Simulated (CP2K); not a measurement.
**A series of single points on Ir**

System: Ir (Fm-3m, 1 atom in the cell).
Method: Kohn-Sham DFT of a periodic cell, r2SCAN, GTH-SCAN with UZH-TZVP basis, no spin polarisation (CP2K 2026.2).

The 6 runs differ only in the geometry, by an even scaling of the cell at fixed fractional positions. The structure derives from an entry of the Crystallography Open Database.

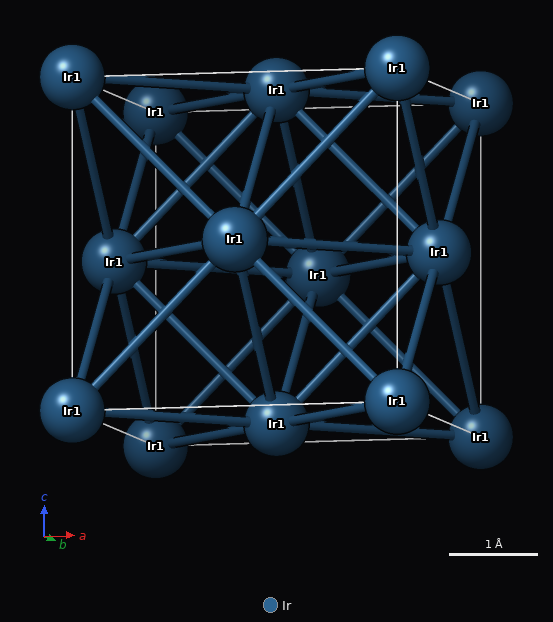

Figure 1. The structure of run 4 (ball-and-stick view of the cell 4 times as large as that of the calculation, set on its symmetry axes, seen at an oblique angle; atoms are numbered from 1 in the order of the input). An atom can appear more than once, as a periodic image.

**Input of run 4**
```
&GLOBAL
  PROJECT ir_eos
  RUN_TYPE ENERGY_FORCE
  PRINT_LEVEL LOW
&END GLOBAL
&FORCE_EVAL
  METHOD QS
  STRESS_TENSOR ANALYTICAL
  &DFT
    BASIS_SET_FILE_NAME BASIS_MOLOPT_UZH
    POTENTIAL_FILE_NAME POTENTIAL_UZH
    WFN_RESTART_FILE_NAME previous-RESTART.kp
    &MGRID
      CUTOFF 675
      REL_CUTOFF 60
      NGRIDS 5
    &END MGRID
    &QS
      METHOD GPW
      EPS_DEFAULT 1.0E-9
    &END QS
    &KPOINTS
      SCHEME MONKHORST-PACK 12 12 12
      GAMMA_CENTERED T
      SYMMETRY T
      SYMMETRY_BACKEND SPGLIB
    &END KPOINTS
    &SCF
      SCF_GUESS RESTART
      EPS_SCF 1.0E-6
      MAX_SCF 100
      ADDED_MOS 11
      CHOLESKY OFF
      EPS_EIGVAL 1.0E-7
      &DIAGONALIZATION ON
        ALGORITHM STANDARD
      &END DIAGONALIZATION
      &MIXING ON
        METHOD BROYDEN_MIXING
        ALPHA 0.4
        BETA 1.5
        NBUFFER 8
      &END MIXING
      &SMEAR ON
        METHOD FERMI_DIRAC
        ELECTRONIC_TEMPERATURE [K] 1160.452
      &END SMEAR
    &END SCF
    &XC
      &XC_FUNCTIONAL
        &MGGA_X_R2SCAN
        &END MGGA_X_R2SCAN
        &MGGA_C_R2SCAN
        &END MGGA_C_R2SCAN
      &END XC_FUNCTIONAL
    &END XC
    &PRINT
      &KPOINTS ON
      &END KPOINTS
      &MULLIKEN ON
      &END MULLIKEN
      &MO ON
        ENERGIES T
        OCCUPATION_NUMBERS T
        &EACH
          QS_SCF 0
        &END EACH
        ADD_LAST NUMERIC
      &END MO
    &END PRINT
  &END DFT
  &SUBSYS
    &CELL
      ABC 2.7270088673 2.7270088673 2.7270088673
      ALPHA_BETA_GAMMA 60.0000000006 60.0000000008 60.0000000006
      PERIODIC XYZ
    &END CELL
    &COORD
      SCALED
      Ir  0.0000000000 0.0000000000 0.0000000000
    &END COORD
    &KIND Ir
      BASIS_SET TZVP-MOLOPT-SCAN-GTH-q17
      POTENTIAL GTH-SCAN-q17
    &END KIND
    &PRINT
      &ATOMIC_COORDINATES ON
      &END ATOMIC_COORDINATES
      &CELL ON
      &END CELL
    &END PRINT
  &END SUBSYS
  &PRINT
    &FORCES ON
    &END FORCES
    &STRESS_TENSOR ON
    &END STRESS_TENSOR
  &END PRINT
&END FORCE_EVAL
```

Command:
```bash
OMP_NUM_THREADS=1 cp2k.psmp -i ir_eos.inp -o ir_eos.out
```

Run 3 has the same physical settings and fractional positions; its lattice vectors (Å) are:
```
   2.690885    0.000000    0.000000
   1.345443    2.330375    0.000000
   1.345443    0.776792    2.197099
```

**Results, with one run withheld**

```tsv
run	volume per atom (Å³)	free energy per atom, from the lowest run given (meV)	pressure (GPa)
1	13.215	32.80	24.18
2	13.496	0.00	13.40
3	13.778	?	?
4	14.340	1.30	−12.43
5	14.621	29.20	−19.25
6	14.902	68.42	−25.33
```

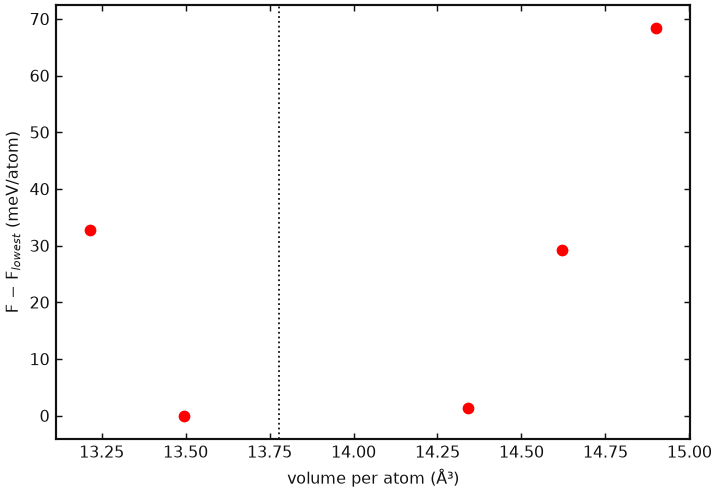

Figure 2. Free energy per atom of the runs given; the dotted line marks run 3.

Fit the runs given and predict run 3.

A cubic polynomial in V^(−2/3) (the Birch–Murnaghan form), fitted to the 5 runs given, misses them by under 0.01 meV per atom. With x = V^(−2/3) − 0.17142 Å⁻², it reads F = −12.927 − 4366.6 x + 1.3803e+06 x² + 2.5794e+06 x³ (meV per atom). At run 3 it gives −14.97 meV per atom, and the run itself gives −14.93. The slope of the fit gives a pressure −dF/dV of 3.78 GPa there, and the run prints 3.80 GPa. The fit has its minimum at 13.898 Å³ per atom, where V d²F/dV² gives 427 GPa: the bulk modulus at this level, since symmetry fixes the shape and the positions.

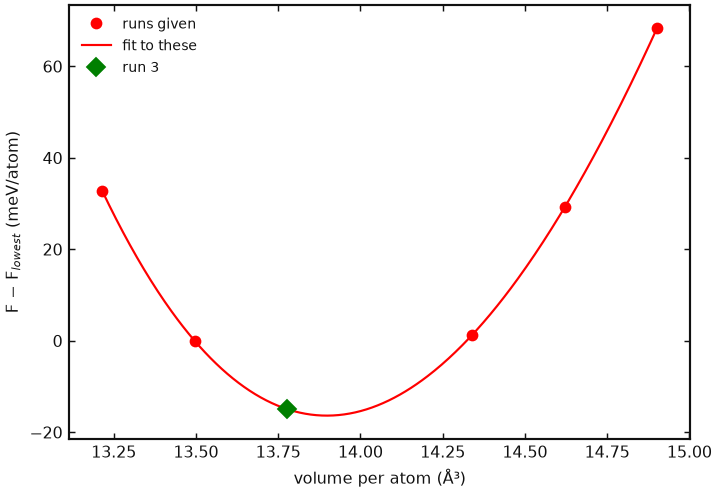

Figure 3. The fit and the withheld run.

**Some lines of the output (run 3)**
```
[...]
 CELL| Volume [angstrom^3]:                                            13.777504
 CELL_REF| Volume [angstrom^3]:                                        13.777504
                        Smear method:                                FERMI_DIRAC
  Step     Update method      Time    Convergence         Total energy    Change
  Fermi energy:                                                 0.68234933011127
  Total energy:                                              -104.96353491490757
  Total energy (extrapolated to T->0):                       -104.96319716901455
 MO| E(Fermi):            0.682349 a.u.         18.567670 eV
```

Notes: Spin–orbit coupling is left out, which matters for Ir.

Cost: 6 timed runs behind this (r2SCAN single point) took 49 to 63 s of wall time each (median 56 s), on one thread of Arm Neoverse V2. The hosts were shared, so the times are rough.
